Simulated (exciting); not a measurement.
# Sr: 7 runs along one coordinate

System: Sr (Fm-3m, 1 atom in the cell).
Method: Kohn-Sham DFT of a periodic cell, PBEsol, all-electron LAPW+lo, shipped species files, no spin polarisation (exciting sodium).

The 7 runs differ only in the geometry, by an even scaling of the cell at fixed fractional positions. The structure derives from an entry of the Crystallography Open Database.

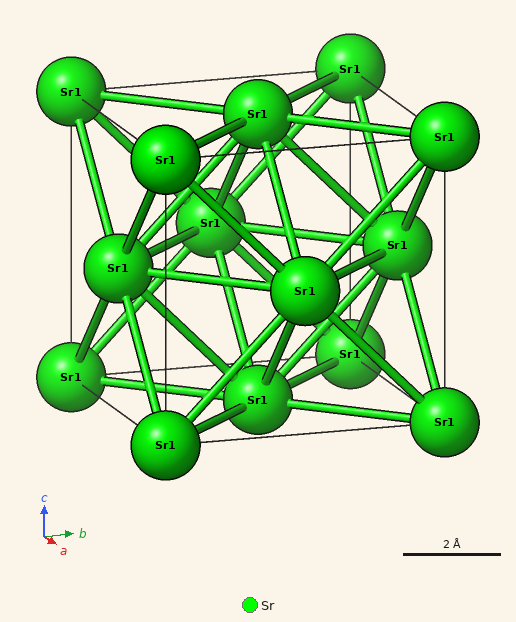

Figure 1. The structure of run 4 (ball-and-stick view of the cell 4 times as large as that of the calculation, set on its symmetry axes, seen slightly off an axis; atoms are numbered from 1 in the order of the input). An atom can appear more than once, as a periodic image.

**Input of run 4**
```
<input>
  <title>Sr</title>
  <structure speciespath="./" tshift="false">
    <crystal scale="1">
      <basevect>0.000000000000 5.749208275255 5.749208275255</basevect>
      <basevect>5.749208275255 0.000000000000 5.749208275255</basevect>
      <basevect>5.749208275255 5.749208275255 0.000000000000</basevect>
    </crystal>
    <species speciesfile="Sr.xml" rmt="2.3">
      <atom coord="0.000000000000 0.000000000000 0.000000000000"/>
    </species>
  </structure>
  <groundstate do="fromscratch" ngridk="8 8 8" rgkmax="9" gmaxvr="14" lmaxapw="10" lmaxmat="10" lmaxvr="8" xctype="GGA_PBE_SOL" stype="Fermi Dirac" swidth="0.00183747" nempty="8" ValenceRelativity="iora*" epsengy="1e-05" epspot="1e-05" maxscl="60" tforce="true" outputlevel="normal"/>
  <properties>
    <chargedensityplot>
      <plot3d>
        <box grid="22 22 22">
          <origin coord="0 0 0"/>
          <point coord="1 0 0"/>
          <point coord="0 1 0"/>
          <point coord="0 0 1"/>
        </box>
      </plot3d>
    </chargedensityplot>
    <elfplot>
      <plot3d>
        <box grid="22 22 22">
          <origin coord="0 0 0"/>
          <point coord="1 0 0"/>
          <point coord="0 1 0"/>
          <point coord="0 0 1"/>
        </box>
      </plot3d>
    </elfplot>
    <exccplot>
      <plot3d>
        <box grid="22 22 22">
          <origin coord="0 0 0"/>
          <point coord="1 0 0"/>
          <point coord="0 1 0"/>
          <point coord="0 0 1"/>
        </box>
      </plot3d>
    </exccplot>
  </properties>
</input>
```

Command:
```bash
OMP_NUM_THREADS=1 exciting_smp
```

Run 5 has the same physical settings and fractional positions; its lattice vectors (Å) are:
```
   0.000000    3.062499    3.062499
   3.062499    0.000000    3.062499
   3.062499    3.062499    0.000000
```

**Results, with one run withheld**

```tsv
run	volume per atom (Å³)	free energy per atom, from the lowest run given (meV)
1	52.940	0.00
2	54.067	2.66
3	55.193	6.74
4	56.319	12.37
5	57.446	?
6	58.572	27.39
7	59.698	36.50
```

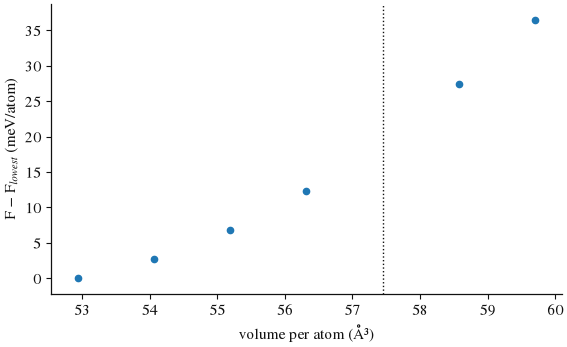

Figure 2. Free energy per atom of the runs given; the dotted line marks run 5.

What should run 5 give?

A cubic polynomial in V^(−2/3) (the Birch–Murnaghan form), fitted to the 6 runs given, misses them by at most 0.05 meV per atom. With x = V^(−2/3) − 0.06828 Å⁻², it reads F = 10.907 − 6511.3 x + 9.1366e+05 x² − 3.0531e+06 x³ (meV per atom). At run 5 it gives 19.28 meV per atom, and the run itself gives 19.33. The fit has no minimum inside this range.

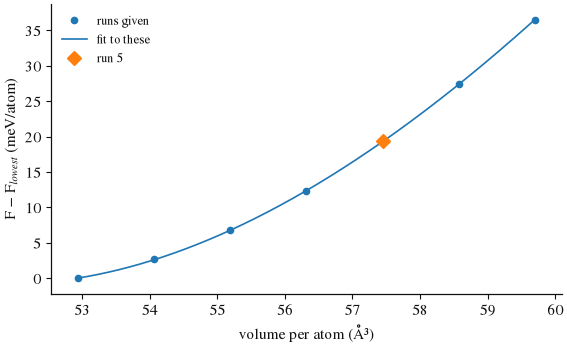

Figure 3. The fit and the withheld run.

**Some lines of the output (run 5)**
```
[...]
 DOS at Fermi energy (states/Ha/cell)       :        29.71686701
 Absolute change in total energy   (target) :  0.394465E-03  ( 0.100000E-04)
 Total energy                               :     -3177.94010569
 DOS at Fermi energy (states/Ha/cell)       :        29.71693162
 Absolute change in total energy   (target) :  0.810241E-04  ( 0.100000E-04)
 Total energy                               :     -3177.94010386
 Fermi energy                               :         0.12808923
 DOS at Fermi energy (states/Ha/cell)       :        29.71692497
 Absolute change in total energy   (target) :  0.182797E-05  ( 0.100000E-04)
 Total energy                               :     -3177.94010483
 DOS at Fermi energy (states/Ha/cell)       :        29.71692281
 Absolute change in total energy   (target) :  0.965723E-06  ( 0.100000E-04)
 Total energy                               :     -3177.94010476
 DOS at Fermi energy (states/Ha/cell)       :        29.71692287
```

Wall-clock times: PBEsol equation of state (6 runs), 41 to 50 s each; PBEsol single point, 65 s. They ran on one thread of Arm Neoverse V2. This isn't a like-for-like benchmark. The hosts were shared, so the times are rough.
